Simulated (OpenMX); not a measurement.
Convergence test: the k-point mesh is varied and all else is held.
In (P-1, 1 atom in the cell); Kohn-Sham DFT of a periodic cell, PBE, OpenMX 2013 PBE set in OpenMX; Fermi–Dirac smearing of 0.05 eV.
ΔE is the free energy less its value at the densest setting, 15×15×15.
Dashed lines or grey bands mark the tolerance: 1 meV/atom.
Values: 5×5×5, 7×7×7, 11×11×11 and 15×15×15.

How do the results converge (to 1 meV/atom)?

Answer. The free energy at the last setting but one, 11×11×11, is still more than 1 meV/atom from the densest setting's value, so the scan doesn't show it converged. It is off by 53 meV/atom at 5×5×5, 8.2 meV/atom at 7×7×7 and 2.6 meV/atom at 11×11×11 (always above it). The system is metallic at this level, and the Fermi surface makes the k-point sum converge slowly and unevenly.

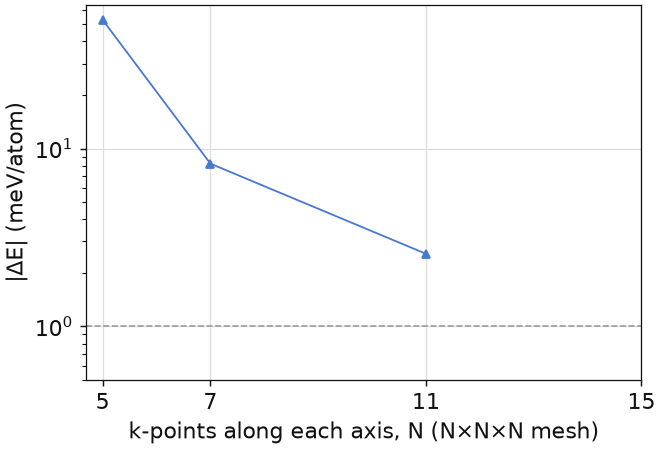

Timing: 4 timed runs behind this (PBE single point) took 16 to 39 s of wall time each, on one thread of Arm Neoverse N1 or Intel Xeon 6975P-C (Granite Rapids). Launch command: `openmx In.dat -nt 1 > In.std`. The hosts were shared, so the times are rough.
